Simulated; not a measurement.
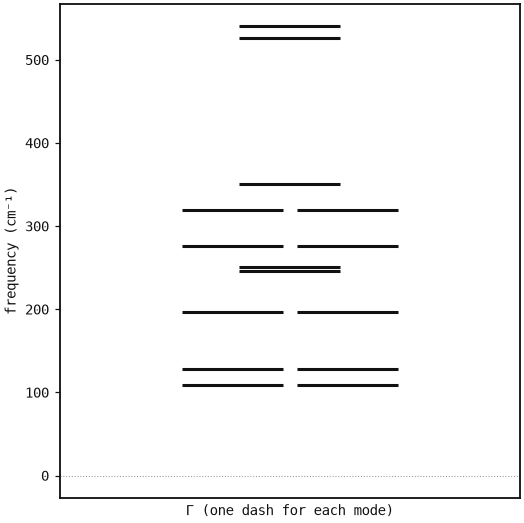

**Figure.** Zone-centre optical phonon frequencies (the three acoustic modes are left out) for MgZn₂O₃, space group P-3m1 (No. 164).

No frequency is imaginary, so the structure is stable to these displacements (zone-boundary modes weren't tested here). The highest mode lies at 540.4 cm⁻¹ (without the field of polar modes). The optical modes lie at 108.7 (×2), 128.7 (×2), 197.0 (×2), 246.1, 251.3, 275.6 (×2), 319.5 (×2), 351.1, 526.2, 540.4 cm⁻¹.

Method: harmonic phonon frequencies at the zone centre with atoms at rest in the given cell, without the long-range term of polar modes, the three translations left out, imaginary frequencies are negative; plane waves with PAW datasets, Γ-centred k mesh. Level: PBE, no spin polarisation.

```
      setting            value
  wave cutoff           420 eV
       k mesh          12×12×4
  occupations            fixed
     pressure            0 GPa
phonon method  linear response
```

Structure:
```
Mg Zn O
1.0
     3.04791    0.00000    0.00000
    -1.52395    2.63957    0.00000
     0.00000    0.00000    7.43802
Mg Zn O
1 2 3
Direct
  0.00000 0.00000 0.00000
  0.33333 0.66667 0.66864
  0.66667 0.33333 0.33136
  0.33333 0.66667 0.16055
  0.66667 0.33333 0.83945
  0.00000 0.00000 0.50000
```

Note: response not fully shown to be converged on the k mesh.

Cost: the PBE phonon run behind this needed 10 min of wall time on one thread of AMD EPYC 7R43 (Zen 3), with a peak memory of 1.6 GiB. The command was `dft run input.yaml --threads 1 --pin off --max-ram 2560MiB --backend cpu --events-out ev --progress --plain --runs-dir out`. The host was shared, and the program was a development build.
